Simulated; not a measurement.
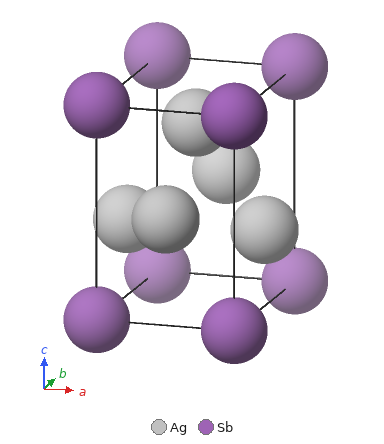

The crystal in a spheres-only representation, seen slightly off an axis. The conventional unit cell is drawn as a box. Cell: a = 3.31 Å, b = 4.67 Å, c = 5.10 Å, α = 90.00°, β = 90.00°, γ = 90.00°.

It goes back to a structure as deposited in the Crystallography Open Database. Earlier steps of the study may have refined or changed the cell and positions. It went into a calculation with the program.

**What structure is drawn here?**

Its composition is Ag3Sb. The lattice is primitive orthorhombic and the space group Pmm2 (No. 25). Cell content 3 Ag, 1 Sb; Z = 1.

Computational set-up: unnamed code, DFT r2SCAN, scalar-relativistic, plane waves, PAW, a basis cut at 500 eV, k-mesh 14×10×8, Gaussian smearing of 0.1 eV, no spin polarisation.

**Classify it as metallic or gapped, with the value.**

A metal: bands cross the Fermi level.

**Give the Bader charge of each element.**

Ag -0.01 e; Sb +0.03 e.

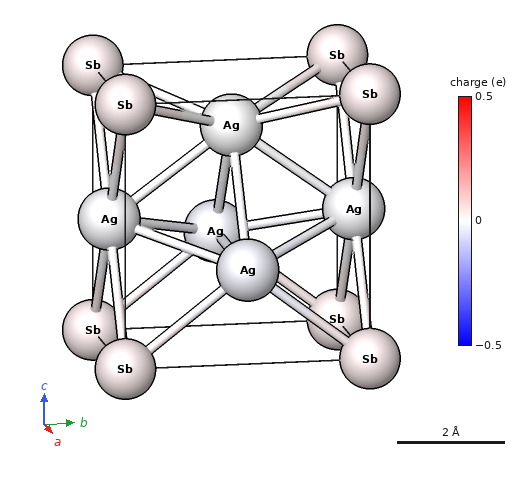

The atoms coloured by those charges. The run's cell of 4 atoms is drawn.

**Are forces and stress small enough to call this relaxed?**

Yes. All forces vanish to within 0.01 eV/Å. The pressure is 0.0 GPa, close to zero.

The r2SCAN single point behind this (4 atoms in its input) needed 4.5 min on one thread of Intel Xeon 6975P-C (Granite Rapids). The command was `dft run input.yaml --threads 1 --pin off --max-ram 2560MiB --backend cpu --events-out ev --progress --plain --runs-dir out`. The host was shared, so the time is rough. The program was a development build.
